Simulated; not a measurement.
System: Ba.

Input file:

```
crystal:
  lattice:
    - [-2.5065, 2.5065, 2.5065]
    - [2.5065, -2.5065, 2.5065]
    - [2.5065, 2.5065, -2.5065]
  atoms:
    - { symbol: Ba, position: [0.0, 0.0, 0.0] }
hamiltonian:
  xc: pbesol
  pseudopotentials: { kind: paw }
kpoints:
  mp_grid: { grid: [8, 8, 8] }
scf:
  occupations: { method: fermi_dirac, width: 0.05 }
output:
  forces: true
  stress: true
  eigenvalues: true
  write_density: true
  write_potential: true
  elf: true
  volumetric_format: npy
```

Command:

```sh
dft run input.yaml --threads 2 --pin off --max-ram 5632MiB --backend cpu --events-out ev --progress --plain --runs-dir out
```

Below, planes, directions and counts refer to the conventional cell (a = 5.01 Å, b = 5.01 Å, c = 5.01 Å, α = 90.00°, β = 90.00°, γ = 90.00°).

Space group Im-3m.

These are results of Kohn-Sham DFT of a periodic cell, PBEsol, built-in PAW, not measurements.

> What can the converged valence pseudo-density and electron localisation function tell about the bonding?

Ba–Ba (4.34 Å): ρ at the midpoint is about 0.04 e/Å³; the ELF is about 0.10 at the midpoint: no shared electron pair shows on this line.

> Does the calculation make it a metal, or give it a gap?

It has no gap at the Fermi level in this calculation.

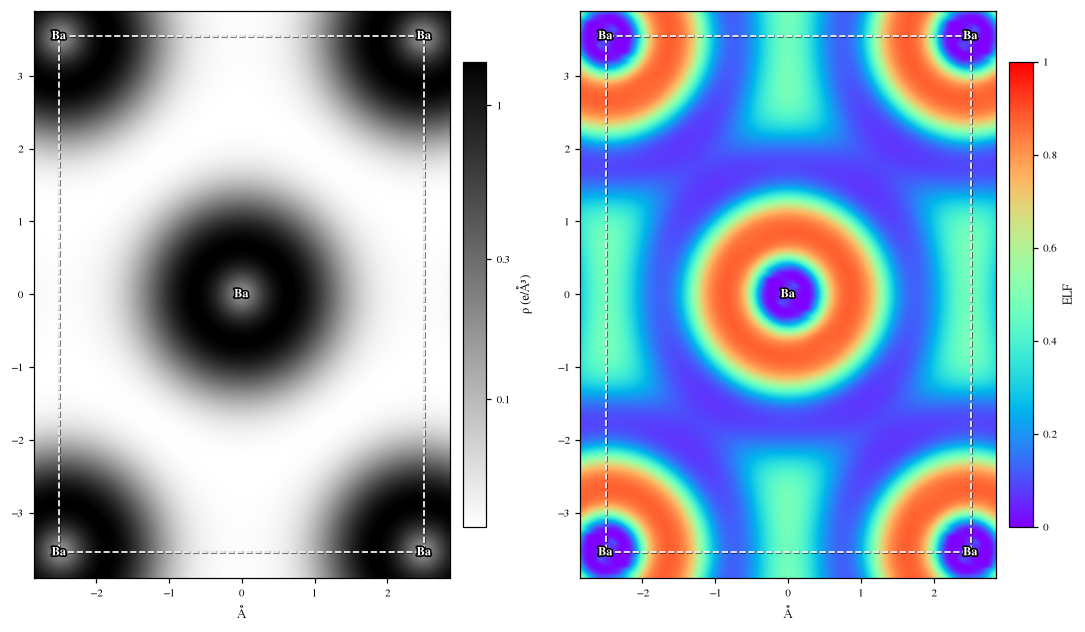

Computed valence pseudo-density and electron localisation function on the (101̄) plane of the conventional cell, in this order. 

In a PAW calculation such maps are meaningful between the atoms, not at the nuclei.
